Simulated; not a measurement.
A periodic structure is given below.

```cif
data_structure
_symmetry_space_group_name_H-M 'P 1'
_symmetry_Int_Tables_number 1
_cell_length_a 3.4472
_cell_length_b 3.4472
_cell_length_c 3.5161
_cell_angle_alpha 90.000
_cell_angle_beta 90.000
_cell_angle_gamma 90.000
_cell_volume 41.78
loop_
_atom_site_label
_atom_site_type_symbol
_atom_site_fract_x
_atom_site_fract_y
_atom_site_fract_z
_atom_site_occupancy
Ca1 Ca 0.00000 0.00000 0.00000 1
```

Question: Describe what this structure looks like.

Answer: The element is calcium. Strictly the space group is P4/mmm (No. 123, within 0.01 Å). It is a distorted form of a primitive cubic structure, space group Pm-3m (No. 221) within 0.25 Å: simple cubic (α-Po type). The cell holds one atom. About every Ca there are six Ca in an octahedral arrangement at 3.45 to 3.52 Å. The bonds build a three-dimensional framework.

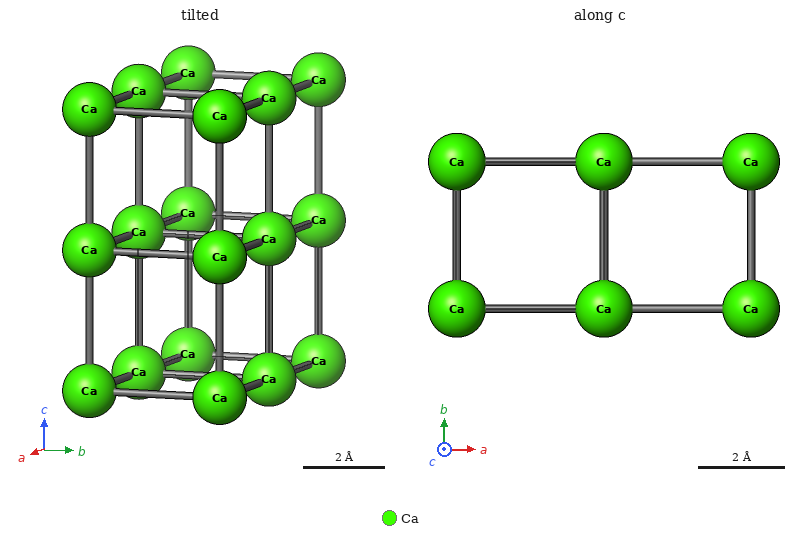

The figure gives a ball-and-stick picture of the atoms, viewed slightly off an axis and along the c axis. Shown are 2×1×2 repeats of the unit cell, one of them outlined in solid lines.

It derives from a structure listed in the Materials Project. The cell was then strained or its atoms displaced on purpose. It was run through an electronic-structure code as a DFT input.

Run time: the PBEsol single point behind this took 9 s (wall time) on one thread (processor not recorded). The program was a development build.
